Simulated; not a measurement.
Given this structure:

Space group Pm-3m (No. 221). a = 3.394 Å, b = 3.394 Å, c = 3.394 Å, α = 90.00°, β = 90.00°, γ = 90.00°
| atom | site | symmetry | x | y | z |
| --- | --- | --- | --- | --- | --- |
| Si | 1a | m-3m | 0.0000 | 0.0000 | 0.0000 |
| Ni | 3c | 4/mm.m | 0.0000 | 0.5000 | 0.5000 |

Interpret the file: composition, symmetry and coordination.

Answer. The formula is SiNi3. Its lattice is primitive cubic, its space group Pm-3m (No. 221). The structure is of the kind named Cu₃Au (L1₂) type. It has 4 atoms to the cell (1 Si, 3 Ni). About every Si there are twelve Ni in a cuboctahedral arrangement at 2.40 Å. Around each Ni lie eight Ni and four Si in a cuboctahedral arrangement (2.40 Å to Ni, 2.40 Å to Si). The bonds build a three-dimensional framework.

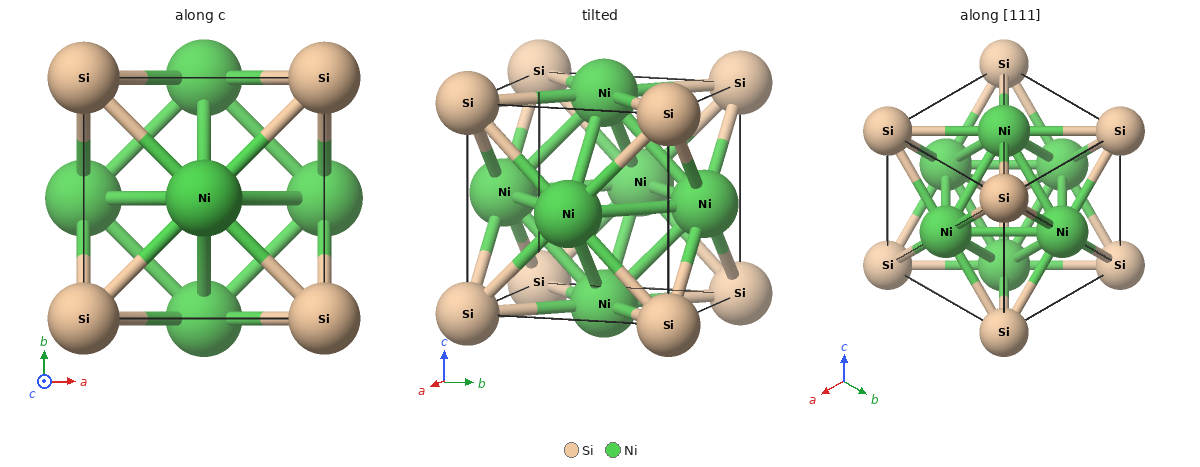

Crystal structure, ball-and-stick style, seen along the c axis, slightly off an axis and along [111]. Atoms at the boundary of the conventional unit cell (the box) are drawn once for each face, edge or corner they touch. Colours: silicon light orange, nickel green.

The structure comes from a structure as deposited in the Crystallography Open Database. The cell was then strained or its atoms displaced on purpose. An electronic-structure calculation with the program was run on it.

At this level of theory the run's own cell isn't at rest (compressed, at 26 GPa), so its distances can differ from those at equilibrium, the more so the softer the solid.

Time and hardware: the run behind this (4 atoms in its input) took 11 s of wall time on 2 threads of Intel Xeon 6975P-C (Granite Rapids), with a peak memory of 0.63 GiB. Command: `dft run input.yaml --threads 2 --pin off --max-ram 6144MiB --backend cpu --events-out ev --progress --plain --runs-dir out`. The host was shared, and the program was a development build.
